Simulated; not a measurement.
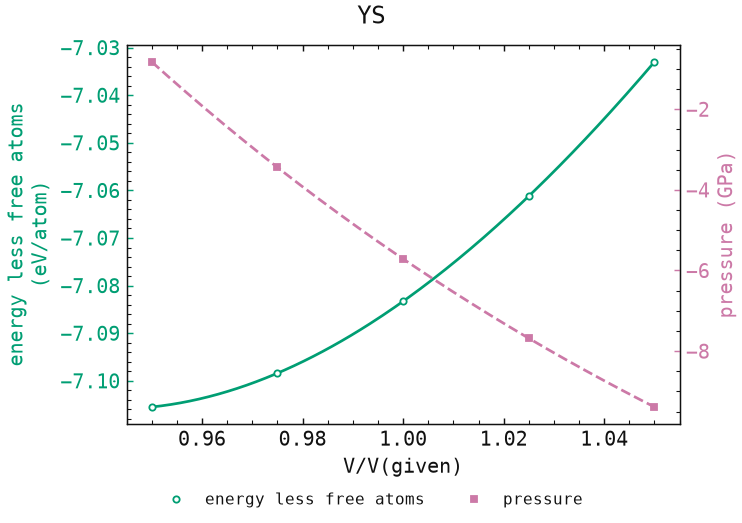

The picture above shows the energy less free atoms and pressure against V/V(given) for YS, space group Fm-3m (No. 225).

The given structure:
```yaml
crystal:
  lattice:
    - [0.00000, 2.76250, 2.76250]
    - [2.76250, 0.00000, 2.76250]
    - [2.76250, 2.76250, 0.00000]
  atoms:
    - { symbol: Y, position: [0.50000, 0.50000, 0.50000] }
    - { symbol: S, position: [0.00000, 0.00000, 0.00000] }
```

Computed with an electronic-structure code: periodic Kohn-Sham DFT of a crystal at fixed atoms, scaled to the stated factor times the given cell; pressure positive in compression, energy less spherical unpolarised free atoms. Level: LDA.

method all-electron LAPW; relativity scalar; k mesh 10×10×10; occupations Fermi–Dirac; smearing width 0.03 eV; basis error target 0.25 (meV/atom); nucleus Gaussian.

V(given) is 21.08 Å³/atom.

### What does the energy less free atoms do across the range?

It rises from −7.1055 eV/atom at V/V(given) 0.950 to −7.0330 eV/atom at 1.050.

### What does the pressure do across the range?

It falls from −0.826 GPa at V/V(given) 0.950 to −9.386 GPa at 1.050.

Note: the volumes run don't bracket the minimum of the energy, so any equilibrium value is extrapolated.

The computed values:

| V/V(given) | energy less free atoms (eV/atom) | pressure (GPa) |
| --- | --- | --- |
| 0.950 | −7.1055 | −0.826 |
| 0.975 | −7.0984 | −3.443 |
| 1.000 | −7.0833 | −5.713 |
| 1.025 | −7.0612 | −7.682 |
| 1.050 | −7.0330 | −9.386 |

Time and hardware: 5 timed runs behind this (inputs of 2 atoms) needed 11 to 15 s of wall time each (median 11 s), on one thread (processor not recorded). The program was a development build.
